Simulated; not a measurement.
# Calculations on YTiGe

### Relaxation

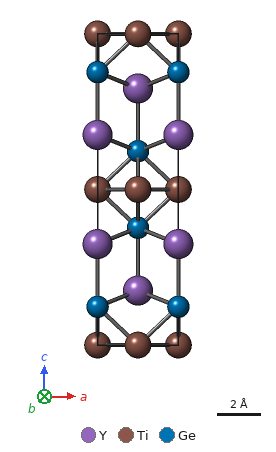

Starting structure of a crystal of YTiGe (set up in I4/mmm). Style: ball-and-stick. Shown: the conventional cell (2 times the calculation's cell), along the b axis. Lengths and directions refer to the drawn axes.

Case: relaxed at 12 GPa.

Computed with DFT PBEsol, scalar-relativistic, plane waves, PAW.

The input:
```yaml
crystal:
  lattice:
    - [-1.9210653792, 1.9210653792, 7.3974313957]
    - [1.9210653792, -1.9210653792, 7.3974313957]
    - [1.9210653792, 1.9210653792, -7.3974313957]
  atoms:
    - { symbol: "Y", position: [0.3246663645, 0.3246663645, 0.0] }
    - { symbol: "Y", position: [0.6753336355, 0.6753336355, 0.0] }
    - { symbol: Ti, position: [0.5, 0.0, 0.5] }
    - { symbol: Ti, position: [0.0, 0.5, 0.5] }
    - { symbol: Ge, position: [0.1230345143, 0.1230345143, 0.0] }
    - { symbol: Ge, position: [0.8769654857, 0.8769654857, 0.0] }
basis:
  ecutwfc: 420
kpoints:
  mp_grid: { grid: [12, 12, 12] }
hamiltonian:
  xc: pbesol
scf:
  occupations: { method: gaussian, width: 0.1 }
output:
  forces: true
  stress: true
  eigenvalues: true
relax:
  adjacent_minimum: "off"
  f_tol: 0.008
  max_steps: 50
  cell: { stress_tol: 0.08, p_target: 12.0 }
```

Command:
```bash
dft run input.yaml --threads 1 --pin off --max-ram 2560MiB --backend cpu --events-out ev --progress --plain --runs-dir out
```

> Where does the relaxation end?

The energy falls by 5.9 meV per atom in 3 accepted moves (5 points after the start). With the target pressure of 12 GPa, the enthalpy E + pV changes by −2.3 meV per atom. Largest force component: 0.25 eV/Å at the start, 0.00092 eV/Å at the end. The pressure goes from 12.93 to 12.00 GPa. The line search rejected the trial step at point 1 of the run, counted from 0. At 1 point the geometry stayed and the basis and grid were re-selected for the new cell (energy shift of less than 0.05 meV per atom at most each time). The largest moves relative to the cell, 0.028 Å, are those of Y1 and Y2. Y2 goes along +c. Largest moves by element: Y 0.028 Å, Ge 0.015 Å. Ti stays in place. Cell: a = b 3.842 → 3.832 Å (−0.3 %), c 14.795 → 14.911 Å (+0.8 %). Volume +0.3 %. Near-neighbour distances that change, for instance: Y1–Ti3 3.228 → 3.264 Å, Y1–Y2 3.502 → 3.472 Å, Y1–Ge5 2.983 → 2.964 Å, Ti3–Ge5 2.646 → 2.663 Å. The space group stays I4/mmm (No. 139).

Step by step:

```csv
step,"E − E(0), meV/atom","largest force component, eV/Å","pressure, GPa","volume, Å³/atom",note
0,0.00,0.2522,12.93,18.200,
1,4.61,0.7404,11.29,18.245,rejected
2,-7.80,0.0414,11.84,18.274,
3,-6.63,0.0150,11.93,18.258,
4,-5.92,0.0009,12.00,18.248,
5,-5.93,0.0009,12.00,18.248,"same geometry, new basis"
```

### Relaxation

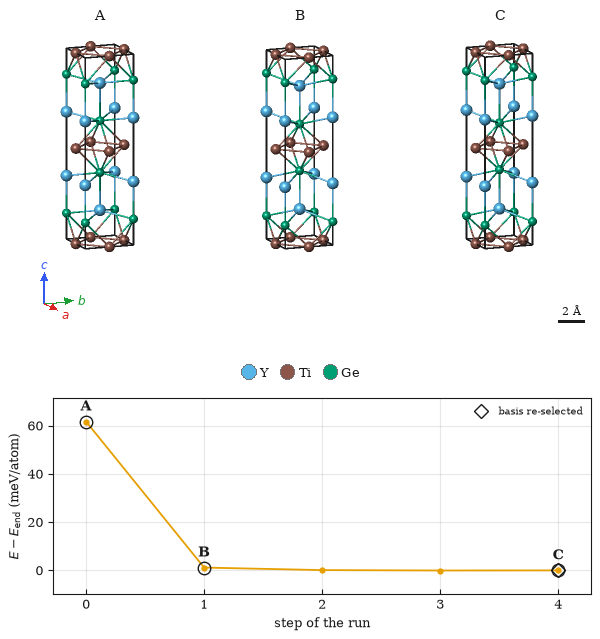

Frames of a relaxation of solid YTiGe (set up in I4/mmm) (coarse preliminary run), marked on the history of the run. The picture is a ball-and-stick view of the conventional cell (2 times the calculation's cell), seen slightly off an axis. Lengths and directions refer to the drawn axes.

All numbers below come from DFT PBEsol, scalar-relativistic, plane waves, PAW. Settings: plane-wave cutoff 420 eV; k-point mesh 8 × 8 × 8; occupations gaussian; smearing width 0.1 eV; no spin polarisation; cell and atoms relaxed; force threshold 0.05 eV/Å; at most 80 steps.

Describe the path.

Over 3 accepted moves (4 points after the start) the energy falls by 61.7 meV per atom. Largest force component: 1.3 eV/Å at the start, 0.02 eV/Å at the end. The pressure goes from −2.14 to 0.14 GPa. At 1 point the geometry stayed and the basis and grid were re-selected for the new cell (energy shift of less than 0.05 meV per atom at most each time). The largest moves relative to the cell, 0.21 Å, are those of Ge atoms. Largest moves by element: Ge 0.21 Å, Y 0.10 Å. Ti stays in place. The volume changes by −2.7 %, with a = b 4.049 → 3.987 Å (−1.5 %), c 15.258 → 15.310 Å (+0.3 %). Some distances before and after: Ge–Ti 2.899 → 2.735 Å, Ge–Y 3.006 → 3.122 Å, Ti–Y 3.254 → 3.325 Å, Ti–Ti 2.863 → 2.819 Å. Among the angles between lasting bonds that change: Ge–Y–Ge 161.2° → 148.7°, Ge–Y–Ge 99.4° → 105.6°, Ge–Y–Ge 88.5° → 85.8°. The space group stays I4/mmm (No. 139). Energy changes below include the shifts from bases selected anew. From step 0 to 1: Ge atoms move most (0.19 Å), volume −2.8 %, energy −60.5 meV per atom. From step 1 to 4: volume +0.1 %, energy −1.2 meV per atom.

### Series

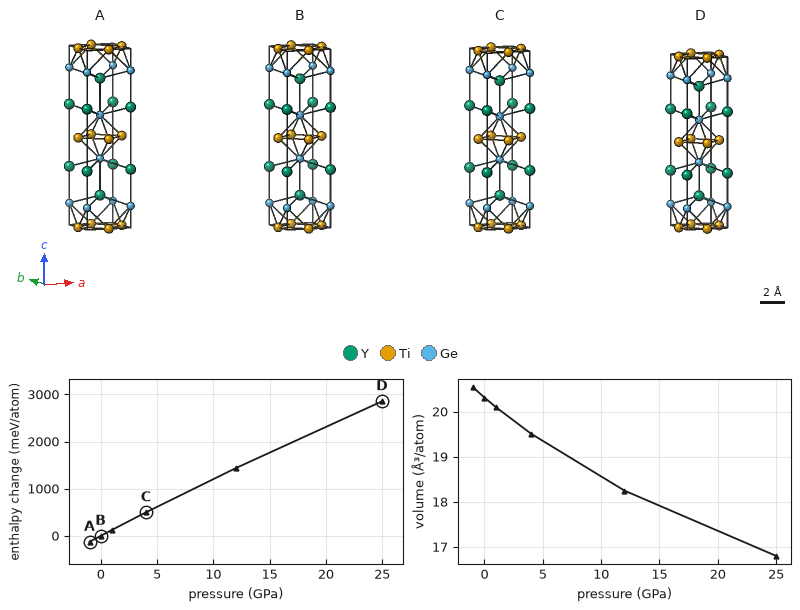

Members of a series of calculations on solid YTiGe (set up in I4/mmm), marked on the first curve. A ball-and-stick model of the conventional cell (2 times the calculation's cell), seen slightly off an axis. Lengths and directions refer to the drawn axes.

These are results of DFT PBEsol, scalar-relativistic, plane waves, PAW, not measurements. (plane-wave cutoff 420 eV; occupations gaussian; smearing width 0.1 eV; no spin polarisation) The k-mesh is chosen for each cell (12×12×12, 14×14×14).

Q: How does the crystal respond to pressure?

A: The structure is relaxed at several pressures. A (pressure −1.0 GPa): enthalpy change −128 meV/atom, volume 20.54 Å³ per atom. B (pressure 0.0 GPa): enthalpy change 0.0 meV/atom, volume 20.31 Å³ per atom. C (pressure 4.0 GPa): enthalpy change 497 meV/atom, volume 19.51 Å³ per atom. D (pressure 25.0 GPa): enthalpy change 2855 meV/atom, volume 16.80 Å³ per atom. The rest compares A with D. The volume changes by −18.2 %, with a = b 4.007 → 3.709 Å (−7.4 %), c 15.356 → 14.655 Å (−4.6 %). Near-neighbour distances before and after: Ge–Y 3.140 → 2.873 Å, Ti–Ti 2.833 → 2.623 Å, Ge–Y 2.942 → 2.745 Å.

Cost: 7 of the runs behind this (inputs of 6 atoms) took 87 s to 6.1 min of wall time each (median 3.1 min), on one thread of Arm Neoverse V2. The hosts were shared with other jobs. The program was a development build.
